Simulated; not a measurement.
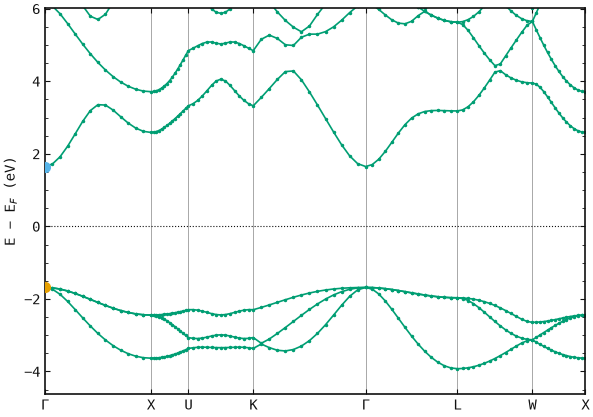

Write a caption that states what the plot shows.

Band structure of NaI, space group Fm-3m, 2 atoms in the cell. Level of theory: DFT, LDA, PAW with the program's default frozen-core files, scalar-relativistic, no spin polarisation, 8×8×8 k mesh, 420 eV cutoff. Energies are counted from the Fermi level. The path runs straight from each named point to the next.

The material is gapped. The gap along this path is 3.33 eV and direct: both edges lie at Γ. Three bands meet at the valence-band top at Γ: it is triply degenerate (spin aside). The top valence band spans 1.0 eV and the lowest conduction band 2.6 eV. The direct gaps are 3.33 eV at Γ, 5.62 eV at K and 5.15 eV at L.

Spin-orbit coupling is left out, which matters for I.

Time and hardware: the run behind this (2 atoms in its input) took 11 s on one thread of Arm Neoverse V2, with a peak memory of 0.37 GiB. The host was shared, so the time is rough. The program was a development build.
